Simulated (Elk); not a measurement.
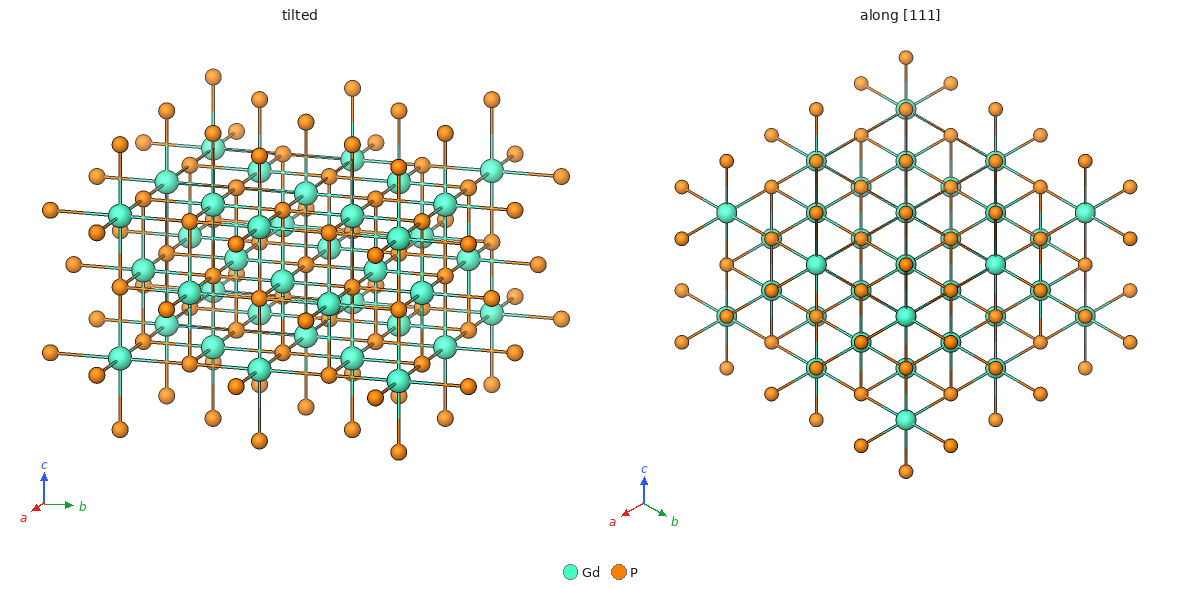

View slightly off an axis and along [111], drawn as a ball-and-stick model. Solid lines give the conventional unit cell, repeated here 2×2×1 times. A few atoms beyond the faces are included. Cell: a = 5.740 Å, b = 5.740 Å, c = 5.740 Å, α = 90.00°, β = 90.00°, γ = 90.00°.

In words:

Composition: GdP. The symmetry is that of Fm-3m (No. 225), on a face-centred cubic lattice. The arrangement is known as rock salt (NaCl type). It has 8 atoms to the cell (4 Gd, 4 P). The neighbours of Gd are six P in an octahedral arrangement at about 2.9 Å. The neighbours of P are six Gd in an octahedral arrangement at about 2.9 Å. The bonds build a three-dimensional framework.

It goes back to a structure listed in the Materials Project. Earlier steps of the study may have refined or changed the cell and positions. It was set up as input for a calculation with Elk.

Time and hardware: the Elk run behind this (2 atoms in its input) lasted 0.01 s of wall time on one thread (processor not recorded).
